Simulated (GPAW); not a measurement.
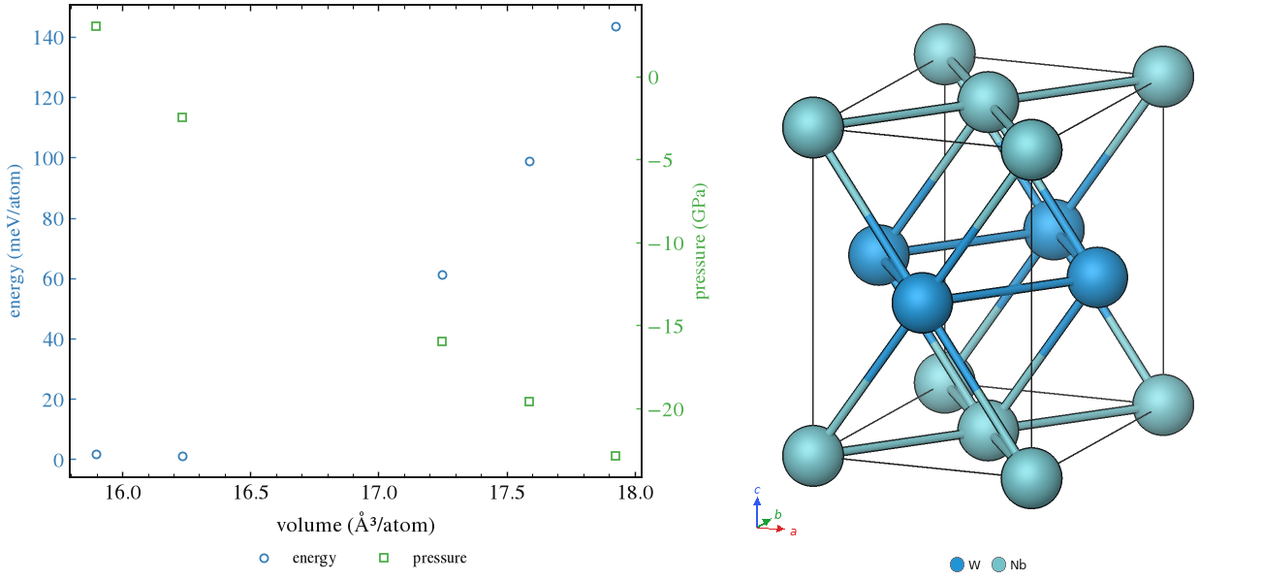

The figure shows the energy and pressure against volume for NbW, space group Cmmm (No. 65). The conventional cell is drawn beside the plot.

Cell as given: a = 2.790 Å, b = 2.790 Å, c = 4.598 Å, α = 90.00°, β = 90.00°, γ = 109.14°; 2 atoms.

Calculation (GPAW 26.7.0): PAW DFT in plane waves, on a grid or in atomic orbitals, no spin polarisation; energies at scaled volumes of the given cell, shape and fractions fixed, counted from the fit's minimum, third-order Birch-Murnaghan fit. Level: LDA.

- k mesh: 8×8×5
- occupations: Fermi–Dirac
- smearing width: 0.05 eV
- potentials: GPAW PAW data sets (gpaw data 1.2.1)
- wave cutoff: 600 eV
- program settings: basis pw

The points at volume 16.57 Å³/atom and 16.91 Å³/atom are left out of the plot. What values does the calculation give there?

```
volume (Å³/atom)  energy (meV/atom)  pressure (GPa)
           16.57                 12           -7.43
           16.91                 32          -11.91
```

Limits of the calculation: the atomic fractions, and in a volume scan the shape, are frozen while scaling, which makes layered, chain and framework solids too stiff.

A run of the LDA equation of state behind this (2 atoms in its input) needed 3.7 min (wall time) on one thread of Intel Xeon at 2.7 GHz. The host was shared, so the time is rough.
